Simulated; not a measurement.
## BN: a failed or faulty run and its cure

System: BN (4 atoms in the cell).
Method of run A: DFT, PBEsol, plane waves, PAW, no spin polarisation.

The structure derives from an entry of the Crystallography Open Database. The run did not end well. Text and figures count atoms from 1; the logs count them from 0 in places.

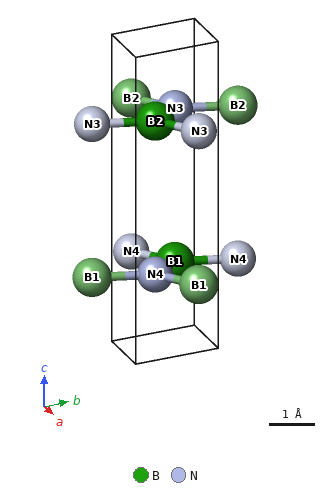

The structure as given in the input (ball-and-stick view of the cell of the calculation, seen slightly off an axis; neighbours outside the cell are drawn fainter; atoms are numbered from 1 in the order of the input). Near neighbours in the crystal (not all of them lie inside the picture): B has 3 N at 1.45 Å; N has 3 B at 1.45 Å.

## Input file, run A
```yaml
crystal:
  lattice:
    - [2.5043488457, 0.0, 0.0]
    - [-1.2521744229, 2.1688297203, 0.0]
    - [0.0, 0.0, 7.0190956742]
  atoms:
    - { symbol: B, position: [0.3333333333, 0.6666666667, 0.25] }
    - { symbol: B, position: [0.6666666667, 0.3333333333, 0.75] }
    - { symbol: "N", position: [0.3333333333, 0.6666666667, 0.75] }
    - { symbol: "N", position: [0.6666666667, 0.3333333333, 0.25] }
basis:
  ecutwfc: 420
kpoints:
  mp_grid: { grid: [12, 12, 4] }
hamiltonian:
  xc: pbesol
scf:
  occupations: { method: gaussian, width: 0.05 }
  max_iter: 3
output:
  forces: true
  eigenvalues: true
  stress: true
```

Launched with:
```bash
dft run input.yaml --threads 1 --pin off --max-ram 2560MiB --backend cpu --events-out ev --progress --plain --runs-dir out
```

Hardware: 1 thread of AMD EPYC (Zen 3), 32 GiB of memory available, shared host.

## Output, shortened to warnings, some set-up lines, iterations and results (run A)
```
Error: did not converge after 3 iterations: dr2 = 1.55e-4 (threshold 1.00e-7), under the density mixer `msr1`, which `scf.mixing.algorithm: auto` chose by the deck's other keys (type `scf.mixing.algorithm: msr1` to keep it); raise `scf.max_iter`, which need not help a stalled SCF, or adjust the mixing (`scf.mixing`) or, under a smearing, its width (`scf.occupations.width`, in either direction: …
Basis set: ecut = 420 eV, 761 PW (Γ), exchange–correlation on 36×36×96 points (8 copies of the dense FFT grid, shifted against one another)
Symmetry: 24 space group operations
k-points: 57 of 576
Initial density: superposition of atomic densities (neutral atoms: chi_scale 0, normalization atom), corrected by the library's trained network
[...]
SCF iter   1: F=—  HF=-1067.565253 eV  |F-HF|=—  |Δ(HF+E_count)|=         —  Δρ=8.57e-3  dr2=2.45e-2  ethr=1.77e-3  ⟨swp⟩=3.8  Hψ=7782  notcnv=0
SCF iter   2: F=—  HF=-1067.559243 eV  |F-HF|=—  |Δ(HF+E_count)|=   6.01e-3  Δρ=3.03e-3  dr2=2.38e-3  ethr=1.53e-4  ⟨swp⟩=3.1  Hψ=4724  notcnv=0
SCF iter   3: F=—  HF=-1067.558686 eV  |F-HF|=—  |Δ(HF+E_count)|=   5.57e-4  Δρ=8.72e-4  dr2=1.55e-4  ethr=1.49e-5  ⟨swp⟩=3.1  Hψ=4360  notcnv=0
Error: did not converge after 3 iterations: dr2 = 1.55e-4 (threshold 1.00e-7), under the density mixer `msr1`, which `scf.mixing.algorithm: auto` chose by the deck's other keys (type `scf.mixing.algorithm: msr1` to keep it); raise `scf.max_iter`, which need not help a stalled SCF, or adjust the …
```

Question: What should be changed in this input?

Answer: The input was spoiled on purpose: too few SCF iterations. The cap is below what the field needs. The run did not converge: “did not converge after 3 iterations: dr2 = 1.55e-4 (threshold 1.00e-7), under the density mixer `msr1`, which `scf.mixing.algorithm: auto` chose by the deck's other keys (type `scf.mixing.algorithm: msr1` to keep it) …” Its last values are not results. Likely cause: The residual was still falling when the limit of 3 iterations cut the run off.

A run of the same system that converges differs from this input as follows (lines with − go, lines with + come):
```diff
-  max_iter: 3
```

## Output, shortened to warnings, some set-up lines, iterations and results (run B)
```
Basis set: ecut = 420 eV, 761 PW (Γ), exchange–correlation on 36×36×96 points (8 copies of the dense FFT grid, shifted against one another)
Symmetry: 24 space group operations
k-points: 57 of 576
Initial density: superposition of atomic densities (neutral atoms: chi_scale 0, normalization atom), corrected by the library's trained network
[...]
SCF iter   1: F=—  HF=-1067.565225 eV  |F-HF|=—  |Δ(HF+E_count)|=         —  Δρ=8.59e-3  dr2=2.47e-2  ethr=1.77e-3  ⟨swp⟩=6.5  Hψ=4237  notcnv=0
SCF iter   2: F=—  HF=-1067.559250 eV  |F-HF|=—  |Δ(HF+E_count)|=   5.98e-3  Δρ=3.05e-3  dr2=2.44e-3  ethr=1.54e-4  ⟨swp⟩=2.5  Hψ=1737  notcnv=0
SCF iter   3: F=—  HF=-1067.558662 eV  |F-HF|=—  |Δ(HF+E_count)|=   5.88e-4  Δρ=8.76e-4  dr2=1.53e-4  ethr=1.53e-5  ⟨swp⟩=2.3  Hψ=1125  notcnv=0
SCF iter   4: F=—  HF=-1067.558742 eV  |F-HF|=—  |Δ(HF+E_count)|=   8.01e-5  Δρ=1.32e-4  dr2=2.37e-6  ethr=9.54e-7  ⟨swp⟩=2.6  Hψ=1145  notcnv=0
SCF iter   5: F=—  HF=-1067.558769 eV  |F-HF|=—  |Δ(HF+E_count)|=   2.72e-5  Δρ=1.41e-5  dr2=2.49e-8  ethr=1.48e-8  ⟨swp⟩=2.6  Hψ=1090  notcnv=0
SCF iter   6: F=-1067.558769 eV  HF=-1067.558769 eV  |F-HF|=6.05e-10  |Δ(HF+E_count)|=   7.51e-8  Δρ=1.13e-6  dr2=2.63e-10  ethr=1.55e-10  ⟨swp⟩=2.4  Hψ=2715  notcnv=0
SCF 1 converged in 6 iterations: F = -1067.558769 eV  dr2 = 2.63e-10
SCF converged after 6 iterations
Free energy (F): -1067.558769 eV
Harris-Foulkes:  -1067.558769 eV  (|F-HF|=6.05e-10)
Internal energy: -1067.558769 eV  (E = F + TS)
E sigma→0 (E₀):  -1067.558769 eV
Fermi energy:    6.227199 eV
--- Per-component energies (eV) ---
  E_band       = -48.312378
  E_kinetic    = 365.378944
  E_local      = -748.861081  (includes V_loc(G=0)·N_el)
  E_nonlocal   = 115.978200
  E_hartree    = 246.168805
  E_xc         = -182.343784
  E_vxc        = -227.207562  (∫ρ·V_xc dr)
  E_paw        = -397.849133  (= ΣΔE_a)
  E_vpaw       = -45.939052  (= ΣTr[D̂ρ^β])
  E_aug_tail   = 0.000196  (compensation charges beyond the density's cutoff)
  E_ewald      = -466.116537
  E_core_change = 0.085620  (= ΣΔE_core)
  E_smearing   = -0.000000  (= −TS)
  E_closure    = 0.000000  (closes the sum)
  Σ components = -1067.558769   (vs F -1067.558769, Δ=0.00e0)
--- Forces (eV/Å), atoms counted from 1 ---
  atom   1  B     -0.00000000    -0.00000000     0.00000000
  atom   2  B      0.00000000     0.00000000     0.00000000
  atom   3  N     -0.00000000    -0.00000000     0.00000000
  atom   4  N      0.00000000     0.00000000     0.00000000
  max |Σ_I F_I| component: 3.70e-17 eV/Å
--- Stress (GPa, compression-positive) ---
       -0.006903      -0.000000       0.000000
       -0.000000      -0.006903       0.000000
        0.000000       0.000000       0.028941
  P = ⅓ Tr σ = 0.0050 GPa (0.050 kbar)
```

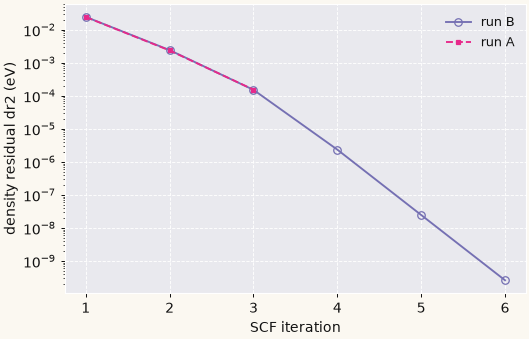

Convergence of the two runs: density residual dr2 against the SCF iteration. Run B takes 6 iterations in all, and run A stops after 3.

## The two runs side by side

| quantity | run A | run B |
| --- | --- | --- |
| outcome | not converged | converged |
| free energy per atom (eV) | – | −266.8897 |
| gap on the mesh (eV) | – | 4.27 |
| pressure (GPa) | – | 0.01 |
| volume per atom (Å³) | – | 9.53 |
| largest force (eV/Å) | – | 0.000 |
| SCF iterations | – | 6 |
| irreducible k-points | – | 57 |
| plane waves at Γ | – | 761 |
| wall time (shared host) | 1.7 s | 1.6 s |
